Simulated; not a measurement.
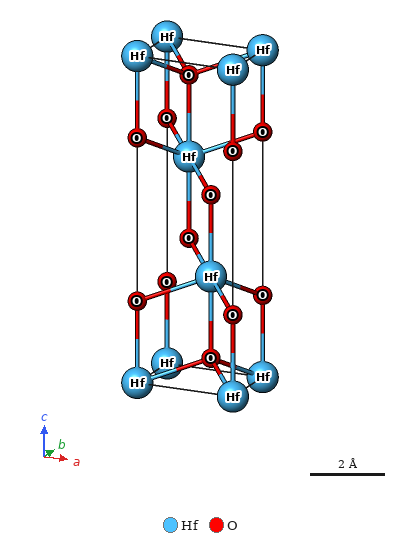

Fig. 1: The input geometry (ball-and-stick view of the cell 3 times as large as that of the calculation, set on its symmetry axes, seen slightly off an axis).

# HfO2: band-structure calculation

The run: band-structure calculation of HfO2 (R-3m, 3 atoms in the cell). Method and program: DFT, PBE, all-electron LAPW, scalar-relativistic, no spin polarisation.

The structure derives from an entry of the Crystallography Open Database. It belongs to a series of runs on one base structure; here: equal xy, yz and zx shear strains of +2 %. Figures and captions count atoms from 1; the log counts them from 0 in places.

The program's output
```
LAPW: plane waves up to 9.949 Å⁻¹, error target 1.0e-3 eV per atom; small_component_spin mean_spin; O in spheres of 0.945 Å, 8 of its electrons in bands, Dirac shells []; Hf in spheres of 1.256 Å, 42 of its electrons in bands, Dirac shells [] (how accurate: hamiltonian.pseudopotentials.lapw.basis_error, Limitations)
Engine: dft, x86_64-unknown-linux-gnu
Pseudopotentials: kind: all_electron
Pseudopotential: Hf, LAPW, valence charge 42, lapw/all_electron/scalar/gaussian/Hf, Koelling and Harmon's equation, gaussian nucleus
Pseudopotential: O, LAPW, valence charge 8, lapw/all_electron/scalar/gaussian/O, Koelling and Harmon's equation, gaussian nucleus
Functional definition: PBE
  parameter kappa = 0.804
  parameter beta = 0.06672455060314922
  exchange = pbe_x(kappa = kappa, mu = beta*pi^2/3)
  correlation = pbe_c(beta = beta)
Crystal: 3 atoms, lattice volume = 33.446 Å³
Basis set: ecut = 377.15559098487114 eV, 549 PW (Γ), exchange–correlation at level 2
Bands: 35, of which v1, the nominal top of the filled ones, is band 29 counted from 1 (28 counted from 0)
Symmetry: 12 space group operations
Space group: R-3m (ITA 166), of the structure as read, at distance tolerance 3.2e-5 Å
k-points: 85 of 729
Non-local potential: Hf, projectors of the file, none
Non-local potential: O, projectors of the file, none
Initial density: superposition of atomic densities (chi_scale 0.1, normalization cell, long waves kept (reshape's long-wave potential 0.00 eV rms))
Initial wavefunctions: plane waves of lowest kinetic energy (no species holds an atomic orbital)
Functional: x = pbe(κ = 0.804, μ = 0.2195149727645171), c = pbe(β = 0.06672455060314922)
iter 1 solved again at ethr=1.34e-2 eV; its pass at ethr=1.00e-1 eV (dr2=7.79e0 eV) is discarded
SCF iter   1: F=—  HF=-414356.380125 eV  |F-HF|=—  |Δ(HF+E_count)|=         —  Δρ=1.42e-1  dr2=7.79e0  ethr=1.34e-2  ⟨swp⟩=2.0  Hψ=18319  notcnv=0
preconditioner: auto → none  [insulator: Δε(μ)=7.000 eV  Ē_g=19.463 eV  σ=0.010 eV  W_gap=1.00  n_scr=14 (ndim 8)  ℏωp=38.5 eV  f_vac=0.046  D(μ)=0.00/eV (n_scr^D=0)  ε∞_Penn≈4.9]
SCF iter   2: F=—  HF=-414353.623683 eV  |F-HF|=—  |Δ(HF+E_count)|=    2.76e0  Δρ=6.35e-2  dr2=1.26e0  ethr=1.34e-2  ⟨swp⟩=3.0  Hψ=8983  notcnv=0
SCF iter   3: F=—  HF=-414352.208071 eV  |F-HF|=—  |Δ(HF+E_count)|=    1.42e0  Δρ=2.46e-2  dr2=2.39e-1  ethr=2.18e-3  ⟨swp⟩=3.0  Hψ=9855  notcnv=0
iter 4 solved again at ethr=9.70e-6 eV; its pass at ethr=4.12e-4 eV (dr2=5.62e-3 eV) is discarded
SCF iter   4: F=—  HF=-414352.196451 eV  |F-HF|=—  |Δ(HF+E_count)|=         —  Δρ=3.93e-3  dr2=5.62e-3  ethr=9.70e-6  ⟨swp⟩=2.0  Hψ=15917  notcnv=0
the basis was enlarged: its passes take 510.0 KiB over the memory plan, 1 of 1 planned eigensolver slots
SCF iter   5: F=—  HF=-414352.174087 eV  |F-HF|=—  |Δ(HF+E_count)|=   2.24e-2  Δρ=5.18e-3  dr2=1.15e-2  ethr=9.70e-6  ⟨swp⟩=2.9  Hψ=9549  notcnv=0  defer=1
SCF iter   6: F=—  HF=-414352.169824 eV  |F-HF|=—  |Δ(HF+E_count)|=   4.26e-3  Δρ=2.59e-3  dr2=2.87e-3  ethr=9.70e-6  ⟨swp⟩=2.0  Hψ=9434  notcnv=0
SCF iter   7: F=—  HF=-414352.168244 eV  |F-HF|=—  |Δ(HF+E_count)|=   1.58e-3  Δρ=1.31e-4  dr2=3.10e-6  ethr=4.94e-6  ⟨swp⟩=2.0  Hψ=9430  notcnv=0
SCF iter   8: F=—  HF=-414352.168252 eV  |F-HF|=—  |Δ(HF+E_count)|=   8.00e-6  Δρ=5.61e-5  dr2=1.38e-6  ethr=5.35e-9  ⟨swp⟩=3.0  Hψ=9560  notcnv=0
SCF iter   9: F=—  HF=-414352.168252 eV  |F-HF|=—  |Δ(HF+E_count)|=   1.34e-7  Δρ=1.95e-5  dr2=1.70e-7  ethr=2.38e-9  ⟨swp⟩=2.6  Hψ=8973  notcnv=0
SCF iter  10: F=-414352.168252 eV  HF=-414352.168252 eV  |F-HF|=1.80e-9  |Δ(HF+E_count)|=   5.79e-8  Δρ=2.18e-6  dr2=2.11e-9  ethr=2.93e-10  ⟨swp⟩=2.0  Hψ=8926  notcnv=0
SCF 1 converged in 10 iterations: F = -414352.168252 eV  dr2 = 2.11e-9
```

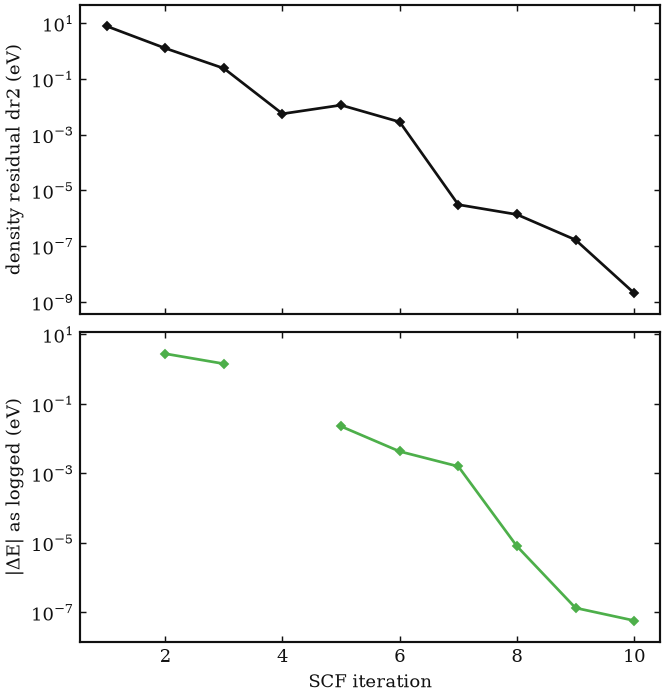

Fig. 2: Convergence of the self-consistent field: density residual dr2 and size of the energy change against the SCF iteration. The residual comes down, with one marked jump up, by a factor of about 2, at step 5.

```
NSCF: frozen V_eff on 41 k-points
SCF converged after 10 iterations
Free energy (F): -414352.168252 eV
Harris-Foulkes:  -414352.168252 eV  (|F-HF|=1.80e-9)
Internal energy: -414352.168252 eV  (E = F + TS)
E sigma→0 (E₀):  -414352.168252 eV
Fermi energy:    17.641489 eV
--- Per-component energies (eV) ---
  E_band       = -5900.760839
  E_kinetic    = 460572.352357
  E_xc         = -8883.056503
  E_electrostatic = -866041.464106  (all electrons and nuclei)
  E_smearing   = -0.000000  (= −TS)
  E_closure    = 0.000000  (closes the sum)
  E_atoms      = -414324.728036  (free atoms, spherical and without spin; not in F)
  Σ components = -414352.168252   (vs F -414352.168252, Δ=0.00e0)
  Basis errors (estimates in eV, not in F): energy 3.8e-4 per atom: plane waves 3.3e-4 (2.0e-4 summed), levels above the bands 0.0e0, relativity 9.8e-8, radial functions 4.3e-5, core shells 1.4e-6; eigenvalues (radial functions only) 1.5e-5; not estimated: angular momenta, meshes, grids; target (lapw.basis_error) 1.0e-3; muffin-tin radii O 0.945 Å, Hf 1.256 Å
--- Forces (eV/Å), atoms counted from 1 ---
  atom   1  Hf    -0.00000000     0.00000000     0.00000000
  atom   2  O     -0.10753194    -0.10753194    -0.10753194
  atom   3  O      0.10753194     0.10753194     0.10753194
  max |Σ_I F_I| component: 1.39e-17 eV/Å
--- Stress (GPa, compression-positive) ---
       -2.137447      -1.493635      -1.493635
       -1.493635      -2.137447      -1.493635
       -1.493635      -1.493635      -2.137447
  P = ⅓ Tr σ = -2.1374 GPa (-21.374 kbar)
--- Band table (eV; the first three rows and the last of 85) ---
  k-point 0: bands = ["-488.3712", "-488.3712", "-356.8597", "-356.8516", "-356.8516", "-184.7492", "-184.7492", "-184.7306", "-184.7216", "-184.7216", "-45.3763", "-13.9149", "-13.8935", "-13.8935", "-2.8341", "-0.0949", "4.7004", "4.7004", "4.7014", "4.7580", "4.7580", "4.7694", "4.9578", "10.5085", "10.5625", "10.5625", "15.1572", "15.1572", "15.2017", "19.5999", "19.5999", "21.3498", "25.6758", "25.9976", "25.9976"]
  k-point 1: bands = ["-488.3712", "-488.3712", "-356.8597", "-356.8516", "-356.8516", "-184.7492", "-184.7492", "-184.7306", "-184.7216", "-184.7216", "-45.3748", "-13.9465", "-13.9171", "-13.8997", "-2.6749", "-0.2065", "4.7028", "4.7033", "4.7040", "4.7539", "4.7575", "4.7656", "4.9231", "10.6359", "10.6847", "10.8907", "14.7793", "14.9328", "14.9610", "19.8251", "19.8363", "21.8467", "25.4120", "25.5249", "25.8003"]
  k-point 2: bands = ["-488.3712", "-488.3712", "-356.8597", "-356.8516", "-356.8516", "-184.7492", "-184.7492", "-184.7306", "-184.7216", "-184.7216", "-45.3710", "-14.0697", "-13.9301", "-13.9153", "-2.2759", "-0.4571", "4.7083", "4.7087", "4.7133", "4.7453", "4.7528", "4.7609", "4.8547", "10.9511", "10.9971", "11.7015", "13.9781", "14.4799", "14.4848", "20.2063", "20.2595", "22.5732", "24.8272", "25.0739", "25.3973"]
  k-point 84: bands = ["-488.3712", "-488.3712", "-356.8597", "-356.8516", "-356.8516", "-184.7492", "-184.7492", "-184.7306", "-184.7216", "-184.7216", "-45.3651", "-14.2581", "-13.9725", "-13.9381", "-1.5653", "-0.7836", "4.7117", "4.7121", "4.7258", "4.7386", "4.7387", "4.7661", "4.7846", "11.2517", "11.6849", "12.3732", "13.5247", "13.8287", "14.3624", "20.1972", "20.4249", "22.2465", "24.3151", "24.9161", "25.6252"]
```

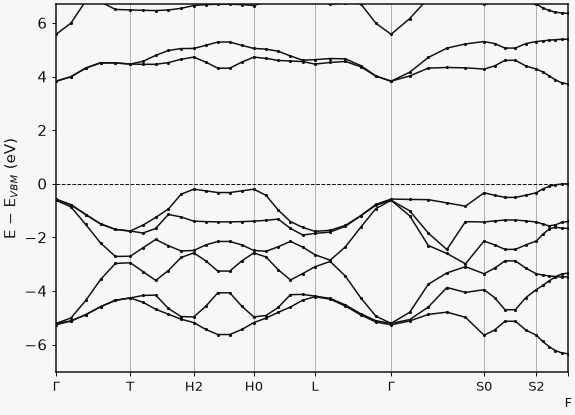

Fig. 3: Band structure along Γ–T–H2–H0–L–Γ–S0–S2–F, with energies from the valence-band top. There is a gap of 3.72 eV on this path, direct, at F.

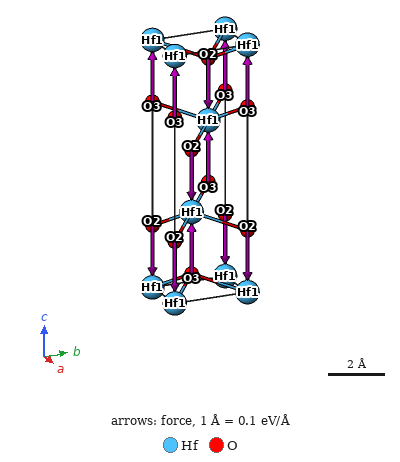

Fig. 4: Forces on the atoms as pink arrows (ball-and-stick view of the cell 3 times as large as that of the calculation, set on its symmetry axes, seen slightly off an axis; atoms are numbered from 1 in the order of the input). The largest act on O2, O3 (0.19 eV/Å). The geometry is not a stationary point of this energy.

This output came from the following input.

The input
```yaml
crystal:
  lattice:
    - [0.05115, 2.583075, 2.583075]
    - [2.583075, 0.05115, 2.583075]
    - [2.583075, 2.583075, 0.05115]
  atoms:
    - { symbol: Hf, position: [0.0, 0.0, 0.0] }
    - { symbol: O, position: [0.25, 0.25, 0.25] }
    - { symbol: O, position: [0.75, 0.75, 0.75] }
kpoints:
  mp_grid: { grid: [9, 9, 9] }
  band_path:
    path:
      - [0.0, 0.0, 0.0]
      - [0.5, 0.5, 0.5]
      - [0.2451701269, 0.5, 0.7548298731]
      - [-0.2451701269, 0.2451701269, 0.5]
      - [0.0, 0.0, 0.5]
      - [0.0, 0.0, 0.0]
      - [-0.3725850634, 0.0, 0.3725850634]
      - [0.0, 0.3725850634, 0.6274149366]
      - [0.0, 0.5, 0.5]
    npoints: 5
scf:
  occupations: { method: fermi_dirac, width: 0.01 }
hamiltonian:
  xc: pbe
  pseudopotentials: { kind: all_electron, lapw: { basis_error: 0.001 } }
output:
  forces: true
  stress: true
  eigenvalues: true
```

Launched with:
```bash
dft run input.yaml --threads 1 --pin off --max-ram 4096MiB --backend cpu --events-out ev --progress --plain --runs-dir out
```

Summary

| quantity | value |
| --- | --- |
| outcome | converged |
| space group (tolerance 0.01 Å) | R-3m (166) |
| electrons in bands (core shells apart) | 58 |
| free energy | −414352.1683 eV |
| Fermi energy | 17.641 eV |
| gap on the k-point mesh | 3.83 eV |
| pressure | −2.14 GPa |
| largest force (length of the vector) | 0.186 eV/Å |
| hardware | 1 thread of Intel Xeon (Sapphire Rapids), 64 GiB of memory available, shared host |
| wall time | 39 s |
| peak memory | 0.57 GiB |

Spin–orbit coupling is left out, which matters for Hf.
